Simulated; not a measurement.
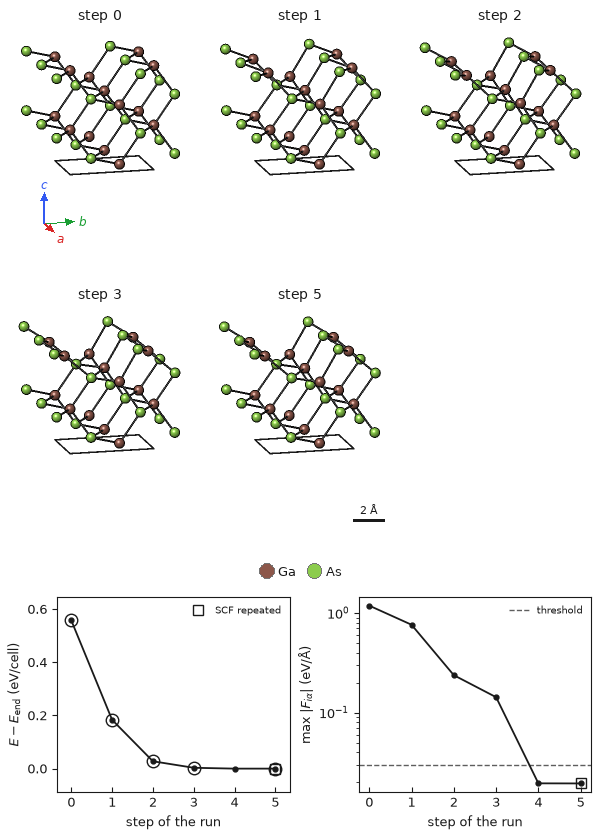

Frames of a constrained relaxation of a slab of composition GaAs (cut from the F-43m phase), marked on the history of the run. Style: ball-and-stick. Shown: the cell of the calculation, outlined in the plane, without the vacuum, slightly off an axis.

Case: clean slab, lower half held. The slab is the (1 1 0) face of GaAs. 4 atoms are held fixed.

Method: DFT PBEsol, scalar-relativistic, plane waves, PAW. Set-up: plane-wave cutoff 420 eV; k-point mesh 7 × 5 × 1; occupations gaussian; smearing width 0.05 eV; no spin polarisation; dipole correction; atoms relaxed in a fixed cell; force threshold 0.03 eV/Å; at most 70 steps.

Q: What happens along the run?

A: The largest move is that of a Ga atom, 0.54 Å at 40° to the normal (−c side). By element the largest moves are Ga 0.54 Å, As 0.27 Å. The cell doesn't change. Among the contacts that change: As–Ga 2.450 → 2.528 Å, As–Ga 2.450 → 2.404 Å, As–Ga 2.450 → 2.477 Å. Bond angles that change, for instance: Ga–As–Ga 109.5° → 91.2°, Ga–As–Ga 109.5° → 95.1°, As–Ga–As 109.5° → 123.4°. The energy falls by 0.557 eV per cell of the calculation in 4 accepted moves (5 points after the start). The largest force component left free by the constraints goes from 1.2 to 0.019 eV/Å. 1 step only repeated the SCF at the same geometry. From step 0 to 1: a Ga atom moves most (0.19 Å), energy −0.374 eV per cell of the calculation. From step 1 to 2: a Ga atom moves most (0.19 Å), energy −0.156 eV per cell of the calculation. From step 2 to 3: a Ga atom moves most (0.18 Å), energy −24.5 meV per cell of the calculation. From step 3 to 5: a Ga atom moves most (0.04 Å), energy −3.2 meV per cell of the calculation.

Timing: a run of the PBEsol relaxation behind this (8 atoms in its input) took 50 s of wall time on 2 threads of AMD EPYC 9R45 (Zen 5), with a peak memory of 1 GiB. Launch command: `dft run input.yaml --threads 2 --pin off --max-ram 5120MiB --backend cpu --events-out ev --progress --plain --runs-dir out`. The host was shared, so the time is rough. The program was a development build.
